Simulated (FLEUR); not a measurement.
System: Ga, space group I4/mmm (No. 139).

Structure:
```
CELL_PARAMETERS angstrom
-1.38440 1.38440 2.31122
1.38440 -1.38440 2.31122
1.38440 1.38440 -2.31122
ATOMIC_POSITIONS crystal
Ga 0.00000 0.00000 0.00000
```

Computed with FLEUR MaX-R8.1 (later development tree): all-electron LAPW DFT, no spin polarisation; energies at scaled volumes of the given cell, shape and fractions fixed, counted from the fit's minimum, third-order Birch-Murnaghan fit. Level: LDA.

k mesh 13×13×13; occupations Fermi–Dirac; smearing width 0.05 eV; potentials all electron; program settings basis FLAPW, kmax 4.14 1/bohr.

What does the calculation give for the energy against volume? The volume takes the values 16.66, 17.01, 17.72, 18.43, 18.78 Å³/atom.

A third-order Birch–Murnaghan fit gives V0 = 17.03 Å³/atom, B0 = 68.5 GPa and B′ = 5.8. The energy is 1.82 meV/atom at volume 16.66 Å³/atom and 30.96 meV/atom at 18.78 Å³/atom; the lowest computed point is at volume 17.01 Å³/atom (0.00 meV/atom), and no other minimum shows among the points.

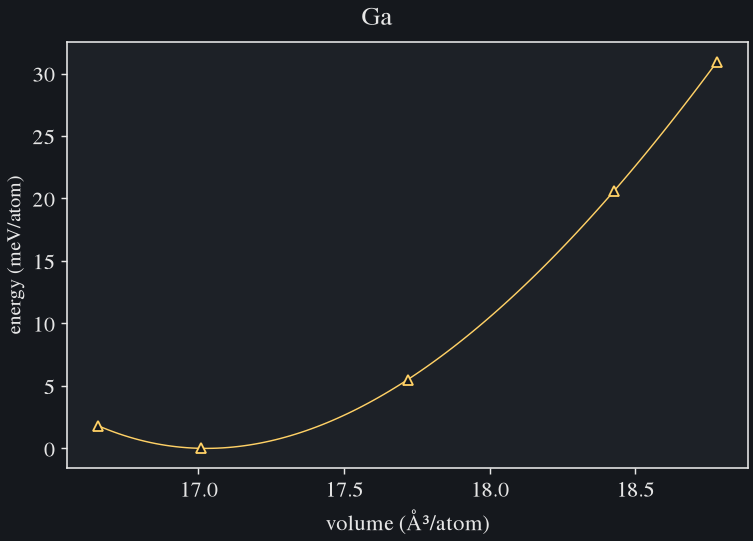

Note: the atomic fractions, and in a volume scan the shape, are frozen while scaling, which makes layered, chain and framework solids too stiff.
